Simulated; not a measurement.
**Run report: Zn₁₈O₁₉ (charge −1), geometry relaxation (part 4 of 4)**

Continued. System: Zn₁₈O₁₉ (defect cell, 37 atoms in the cell, total charge −1). Method: DFT PBE, scalar-relativistic, plane waves, PAW, spin-polarised; cutoff 420 eV, 2×2×2 k-mesh, Gaussian smearing of 0.01 eV, collinear spins. The structure derives from a Materials Project entry. It belongs to a series of runs on one base structure; here: O interstitial, charge -1, atoms relaxed at the host's cell.

Trajectory as extended XYZ, continued
```
37
Lattice="-4.9191 -2.8400 5.2932 4.9191 -2.8400 5.2932 0.0000 5.6801 5.2932" Properties=species:S:1:pos:R:3:forces:R:3 step=7 energy=-70517.36369
Zn   -0.0321   -1.8688    7.9250    0.0375   0.0363  -0.0138
Zn   -1.6494    0.9592    7.8971   -0.0168   0.0067   0.0592
Zn    3.2150   -1.8530    7.9321   -0.0104   0.0156  -0.0123
Zn   -3.3478   -1.6042    8.0826   -0.1280  -0.1093   0.0530
Zn    1.6074    0.9600    7.9290    0.0052  -0.0163  -0.0269
Zn    1.6262    0.9623   13.2273    0.0041  -0.0082  -0.0048
Zn   -0.2710    3.7031    8.0899    0.0508   0.1307   0.0228
Zn   -0.0178   -1.8752   13.2276    0.0063   0.0050   0.0109
Zn   -1.4358    0.8337   13.3242    0.0126  -0.0186  -0.0034
Zn   -1.7436   -0.9033    5.3320   -0.0116   0.0201  -0.0136
Zn    1.5913   -0.9131   10.5636   -0.0011  -0.0006   0.0135
Zn    1.5471   -0.8876    5.2096    0.0426  -0.0129   0.0177
Zn   -0.0671   -3.7277   10.5926   -0.0163  -0.0312  -0.0008
Zn   -0.0818    1.9707    5.3270    0.0084   0.0140  -0.0060
Zn   -0.0478    1.8875   10.6283   -0.0168  -0.0165   0.0004
Zn    3.2077    1.9304   10.5978    0.0223   0.0167  -0.0146
Zn   -1.6558   -0.8889   10.6246   -0.0090   0.0153   0.0141
Zn   -3.3118    1.9263   10.3432   -0.0009  -0.0108   0.0145
O    -0.0495   -1.8545    9.9307    0.0200   0.0256  -0.0022
O    -1.6357    0.9537    9.8786    0.0508  -0.0231  -0.0733
O    -1.6801    0.9786    4.6506   -0.0310   0.0006   0.0129
O     1.5854    1.0688    4.7773   -0.0074   0.0124  -0.0075
O     1.5926    0.9795    9.9333   -0.0187  -0.0199   0.0082
O    -3.3600   -1.8269    4.6358    0.0035  -0.0477   0.0222
O    -0.1313   -1.8972    4.7854    0.0163  -0.0065  -0.0471
O    -0.0804    3.8378    4.6381    0.0089   0.0039   0.0155
O     3.2230   -1.8569    4.6739    0.0368  -0.0142   0.0235
O    -1.6931   -0.9284    7.3193    0.0409  -0.0023  -0.0088
O    -3.3000    1.9103    7.2887    0.0125   0.0077  -0.0254
O     1.5875   -0.9142    7.2592   -0.0329   0.0011   0.0091
O    -0.0854    1.9555    1.9903    0.0435  -0.0533   0.0221
O    -0.0328    1.9308    7.3147    0.0151   0.0302   0.0223
O     0.0435   -3.7556    7.3195    0.0074  -0.0073  -0.0294
O    -1.7179   -0.8996    1.9950    0.0176  -0.0121   0.0130
O     3.2746    1.8490    7.3172   -0.0076   0.0156  -0.0246
O     2.1149   -1.1935    1.6128    0.1662  -0.1057  -0.2130
O     1.2110   -0.6917    2.6561   -0.3196   0.1586   0.1719
37
Lattice="-4.9191 -2.8400 5.2932 4.9191 -2.8400 5.2932 0.0000 5.6801 5.2932" Properties=species:S:1:pos:R:3:forces:R:3 step=9 energy=-70517.37306
Zn   -0.0291   -1.8667    7.9235   -0.0148  -0.0042  -0.0005
Zn   -1.6464    0.9573    7.8975    0.0039  -0.0055  -0.0220
Zn    3.2073   -1.8448    7.9331    0.0016  -0.0024   0.0092
Zn   -3.3598   -1.6066    8.0947    0.0103  -0.0043  -0.0050
Zn    1.6078    0.9698    7.9235   -0.0048   0.0104   0.0014
Zn    1.6215    0.9584   13.2295   -0.0011   0.0048  -0.0025
Zn   -0.2839    3.7227    8.0936    0.0031   0.0008   0.0034
Zn   -0.0140   -1.8743   13.2300    0.0009  -0.0004  -0.0057
Zn   -1.4355    0.8354   13.3215    0.0064   0.0024   0.0103
Zn   -1.7442   -0.9035    5.3332    0.0024  -0.0011   0.0116
Zn    1.5911   -0.9112   10.5644    0.0007  -0.0019   0.0043
Zn    1.5544   -0.8894    5.2159   -0.0007  -0.0084  -0.0015
Zn   -0.0594   -3.7383   10.5956    0.0077   0.0074   0.0023
Zn   -0.0828    1.9734    5.3338   -0.0098  -0.0054   0.0100
Zn   -0.0428    1.8866   10.6219    0.0088   0.0097   0.0008
Zn    3.2139    1.9315   10.5958   -0.0080  -0.0056   0.0023
Zn   -1.6490   -0.8955   10.6227    0.0059  -0.0085  -0.0041
Zn   -3.2975    1.9099   10.3435   -0.0060   0.0094  -0.0123
O    -0.0418   -1.8616    9.9302   -0.0017  -0.0062  -0.0011
O    -1.6194    0.9422    9.8704   -0.0108   0.0027   0.0087
O    -1.6822    0.9784    4.6541    0.0070  -0.0005  -0.0040
O     1.5846    1.0679    4.7854    0.0050  -0.0002  -0.0118
O     1.5973    0.9781    9.9302    0.0079   0.0022  -0.0038
O    -3.3543   -1.8438    4.6399   -0.0029  -0.0012  -0.0006
O    -0.1256   -1.8949    4.7839   -0.0025  -0.0054   0.0002
O    -0.0753    3.8372    4.6402    0.0029   0.0028  -0.0022
O     3.2281   -1.8562    4.6726   -0.0028  -0.0004  -0.0004
O    -1.6966   -0.9339    7.3225   -0.0033   0.0057   0.0004
O    -3.2963    1.9095    7.2864    0.0007  -0.0015   0.0035
O     1.5810   -0.9055    7.2612    0.0055  -0.0012  -0.0027
O    -0.0880    1.9551    1.9939    0.0028   0.0044   0.0006
O    -0.0341    1.9471    7.3228   -0.0029  -0.0123  -0.0044
O     0.0432   -3.7560    7.3120   -0.0066   0.0037   0.0095
O    -1.7325   -0.8909    1.9937   -0.0005  -0.0040   0.0022
O     3.2805    1.8507    7.3124   -0.0076   0.0016   0.0081
O     2.1062   -1.2093    1.6143   -0.0138   0.0078   0.0081
O     1.1724   -0.6714    2.6297    0.0170   0.0045  -0.0122
```

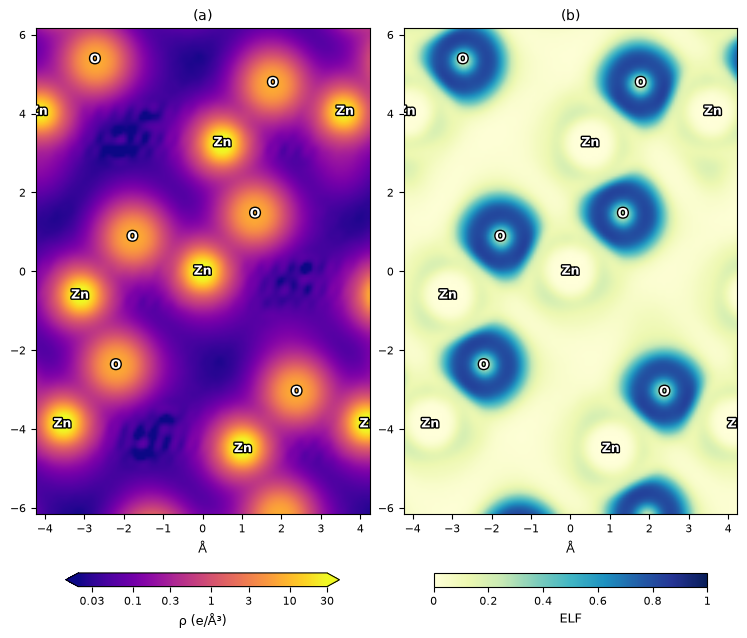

Figure 1. (a) valence electron density; (b) ELF on the (11̄0) plane of the calculation cell. The section cuts through Zn and O sites. Zn–O (1.96 Å): the density is about 0.62 e/Å³ at the midpoint; the ELF is about 0.25 at the midpoint; no shared pair; the contact is polar. Zn–O (1.98 Å): ρ at the midpoint is about 0.6 e/Å³; the ELF is about 0.25 at the midpoint (no shared pair; the contact is polar). The density dies away to nearly zero in the voids. The fields are those of the smooth PAW valence density.

Results in brief

```csv
quantity,value
outcome,converged
electrons treated,331
free energy,−70517.3731 eV
Fermi energy,9.176 eV
gap on the k-point mesh,none (metallic)
net moment of the cell,0.00 μB
integrated absolute moment,0.00 μB
final volume,443.69 Å³
largest force (length of the vector) at the end,0.023 eV/Å
hardware,"4 threads of Intel Xeon (Granite Rapids), 192 GiB of memory available, shared host"
wall time,3.2 min (CPU time 12 min)
peak memory,2.2 GiB
```

Warnings of the run: some starting moments were not kept. The cell is charged and computed with a neutralising background, so its energy and pressure depend on the cell and aren't those of a real crystal.
